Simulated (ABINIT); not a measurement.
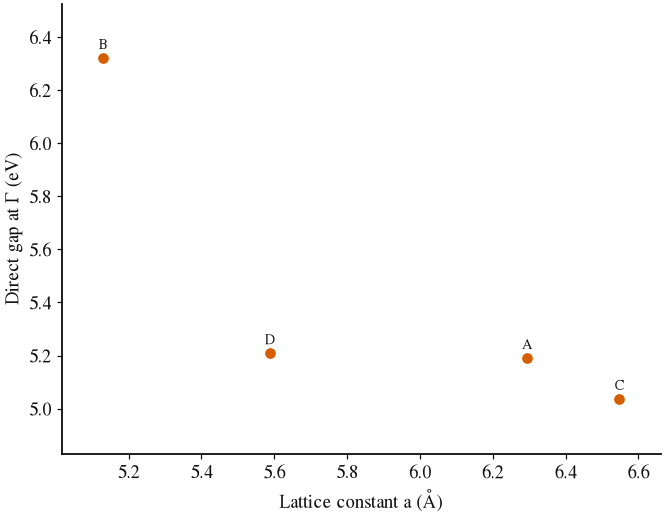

Direct gap at Γ, for four rocksalt crystals against the lattice constant, each in its database cell. All by ABINIT with PBE, without spin-orbit coupling, no moments; potentials: JTH PAW PBE v2.0; PseudoDojo NC SR PBE v0.4.1 standard.

> Which letter is which compound? They are RbCl, KCl, LiCl and NaCl.

A is KCl; B is LiCl; C is RbCl; D is NaCl.

> How does the value at Γ change from Li to Rb?

LiCl 6.32, NaCl 5.21, KCl 5.19 and RbCl 5.04 eV: it falls by 1.28 eV overall, and NaCl and KCl lie too close to rank.

| compound | a (Å) | k mesh | Γ (eV) |
| --- | --- | --- | --- |
| LiCl | 5.130 | 12×12×12 | 6.32 |
| NaCl | 5.588 | 8×8×8 | 5.21 |
| KCl | 6.293 | 5×5×5 | 5.19 |
| RbCl | 6.548 | 5×5×5 | 5.04 |

LDA, GGA and most meta-GGA functionals understate gaps. NaCl: the cell is a database's computed one. The cells aren't all at rest for this functional, so they lie at different pressures.

Run times: 4 timed runs behind this (PBE single point; inputs of 2 atoms) needed 10 to 33 s of wall time each, on one thread of various AMD EPYC, Arm Neoverse and Intel Xeon processors. Launch command: `abinit run.abi > log 2>&1`. The hosts were shared, so the times are rough.
